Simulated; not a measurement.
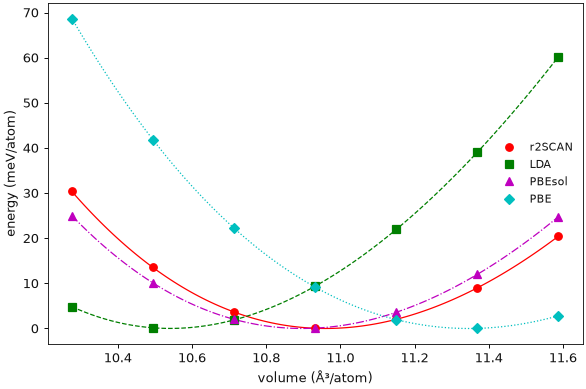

Plotted: energy against volume, with one curve for each functional, for AlNi₃ (space group Pm-3m).

Computed with an electronic-structure code: plane-wave DFT, collinear spins; energies at scaled volumes of the given cell, shape and fractions fixed, counted from the fit's minimum, third-order Birch-Murnaghan fit. All runs: collinear spin.

k mesh 8×8×8; occupations Fermi–Dirac; smearing width 0.05 eV; potentials built-in PAW.

Settings that differ: r2SCAN: density cutoff 2000 eV, wave cutoff 500 eV; LDA: density cutoff 1680 eV, wave cutoff 420 eV; PBEsol: density cutoff 1680 eV, wave cutoff 420 eV; PBE: density cutoff 1680 eV, wave cutoff 420 eV.

Order the curves by fitted equilibrium volume, smallest first.

LDA 10.541, PBEsol 10.897, r2SCAN 10.960, PBE 11.346 Å³/atom.

Limits of the calculation: state may lie high (r2SCAN).

The computed values:

r2SCAN:
```csv
volume (Å³/atom),energy (meV/atom)
10.28,30.36
10.49,13.51
10.71,3.65
10.93,0.05
11.15,2.02
11.37,9.00
11.59,20.44
```

LDA:
```csv
volume (Å³/atom),energy (meV/atom)
10.28,4.82
10.49,0.13
10.71,1.90
10.93,9.37
11.15,21.95
11.37,39.05
11.59,60.22
```

PBEsol:
```csv
volume (Å³/atom),energy (meV/atom)
10.28,24.95
10.49,10.06
10.71,2.02
10.93,0.07
11.15,3.60
11.37,12.01
11.59,24.80
```

PBE:
```csv
volume (Å³/atom),energy (meV/atom)
10.28,68.67
10.49,41.81
10.71,22.23
10.93,9.17
11.15,1.97
11.37,0.03
11.59,2.82
```

Time and hardware: 32 timed runs behind this (inputs of 4 atoms) took 5.8 s to 2.2 min of wall time each (median 8.7 s), on 1 to 2 threads of AMD EPYC 7R43 (Zen 3) or Intel Xeon at 2.3 GHz. Of these: PBE single point (7 runs), 5.8 to 9.2 s each on 2 threads; r2SCAN equation of state, 2.2 min on 2 threads. The times give a sense of scale, and aren't a controlled comparison. The hosts were shared, so the times are rough. The program was a development build.
